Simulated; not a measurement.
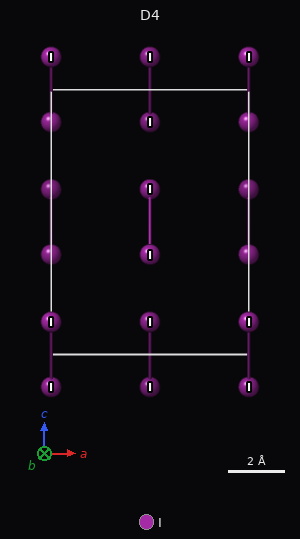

Solid I (set up in Cmce), relaxed (cell and atoms) with several dispersion corrections. The picture shows the result with D4. Style: ball-and-stick. Shown: the conventional cell (2 times the calculation's cell), along the b axis. Lengths and directions refer to the drawn axes.

Computed with an electronic-structure code: PBEsol, built-in PAW. (plane-wave cutoff 420 eV; k-point mesh 7 × 7 × 3; occupations fermi-dirac; smearing width 0.05 eV; no spin polarisation; cell and atoms relaxed; force threshold 0.01 eV/Å)

```csv
dispersion correction,volume (Å³/atom),a (Å),b (Å),c (Å)
D4,36.789,7.108,4.345,9.531
none,?,?,?,?
D3(BJ),35.696,6.982,4.306,9.497
D3(BJ)-ATM,35.988,7.011,4.321,9.502
```

> Estimate the missing row from the others, and compare with the calculation.

With none the volume is the largest of the series, above D4 (36.789). The calculation gives 39.641 Å³/atom (a = 7.498 Å, b = 4.396 Å, c = 9.622 Å). In order of volume: D3(BJ) < D3(BJ)-ATM < D4 < none; the spread is 11.1 %.

Whether another phase lies lower wasn't checked.

Limits of the set-up: without a dispersion correction the spacing of layers or molecules that only dispersion holds together is unreliable.

Run times: 4 timed runs behind this (inputs of 4 atoms) took 54 to 59 s of wall time each, on 2 threads of Arm Neoverse V2. Among them: PBEsol+D4 cell relaxation, 57 s; PBEsol cell relaxation, 58 s; PBEsol+D3(BJ) cell relaxation, 59 s. Each time covers all that its run computed. The hosts were shared, and the program was a development build.
